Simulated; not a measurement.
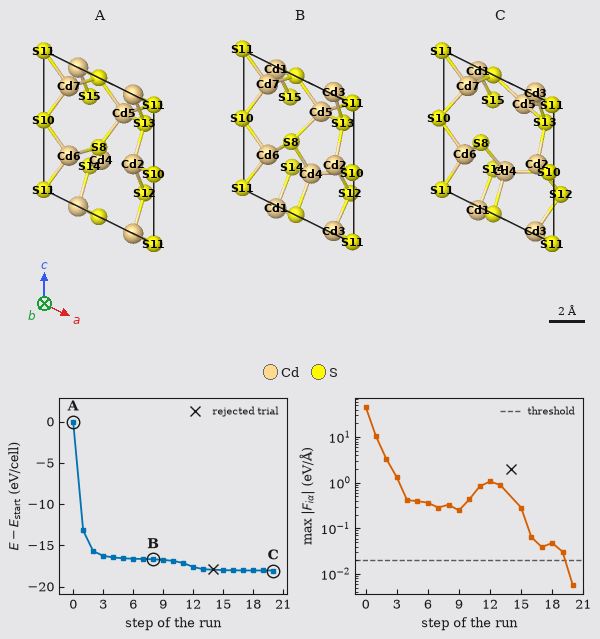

Frames of a relaxation of a defect cell of composition Cd7S8 (started half-way along a vacancy jump, in the symmetry of that start), marked on the history of the run. The picture is a ball-and-stick view of the cell of the calculation (origin shifted), seen along the b axis.

Method: DFT PBE, scalar-relativistic, plane waves, PAW. Settings: plane-wave cutoff 420 eV; k-point mesh 4 × 4 × 4; occupations gaussian; smearing width 0.05 eV; no spin polarisation; atoms relaxed in a fixed cell; force threshold 0.02 eV/Å; at most 60 steps.

### What happens along the run?

An S atom moves most: 1.11 Å roughly along [−3 −1 −1]. By element the largest moves are S 1.11 Å, Cd 0.76 Å. The lattice vectors keep their values. Near-neighbour distances that change, for instance: S–S 4.186 → 2.115 Å, Cd–S 1.489 → 2.561 Å, Cd–S 2.565 → 3.591 Å, Cd–S 3.320 → 2.603 Å. New near contacts form: Cd–S (3.32 → 2.60 Å), Cd–S (3.32 → 2.61 Å), S–S (4.19 → 2.12 Å). Near contacts open: Cd–S (2.57 → 3.59 Å). Among the angles between lasting bonds that change: S–Cd–S 150.9° → 109.4°, S–Cd–S 109.8° → 134.1°, S–Cd–S 109.2° → 129.5°. The energy falls by 18.051 eV per cell of the calculation in 19 accepted moves (20 points after the start). The largest force component goes from 46 to 0.0056 eV/Å. The line search rejected the trial step at point 14 of the run, counted from 0. Cost: 5.7 min on 4 threads of AMD EPYC 9R45 96-Core Processor (Zen 5), with other jobs on the host, peak memory 2 GiB. From step 0 to 8: a Cd atom moves most (1.00 Å), energy −16.691 eV per cell of the calculation. From step 8 to 20: an S atom moves most (0.74 Å), energy −1.359 eV per cell of the calculation.

```
step  E − E(0), meV/atom  largest force component, eV/Å      note
   0                0.00                        46.4133          
   1             -879.96                        10.3713          
   2            -1046.57                         3.3097          
   3            -1084.61                         1.3279          
   4            -1098.01                         0.4160          
   5            -1104.53                         0.3951          
   6            -1108.41                         0.3655          
   7            -1110.36                         0.2855          
   8            -1112.76                         0.3297          
   9            -1117.71                         0.2475          
  10            -1125.55                         0.4295          
  11            -1142.72                         0.8306          
  12            -1174.25                         1.0671          
  13            -1193.02                         0.8887          
  14            -1190.02                         1.9788  rejected
  15            -1200.57                         0.2862          
  16            -1201.98                         0.0640          
  17            -1202.76                         0.0390          
  18            -1203.24                         0.0479          
  19            -1203.32                         0.0309          
  20            -1203.37                         0.0056
```

Limits of the set-up: the periodic images lie only 8.0 Å apart, so the values are limited by the cell's size.
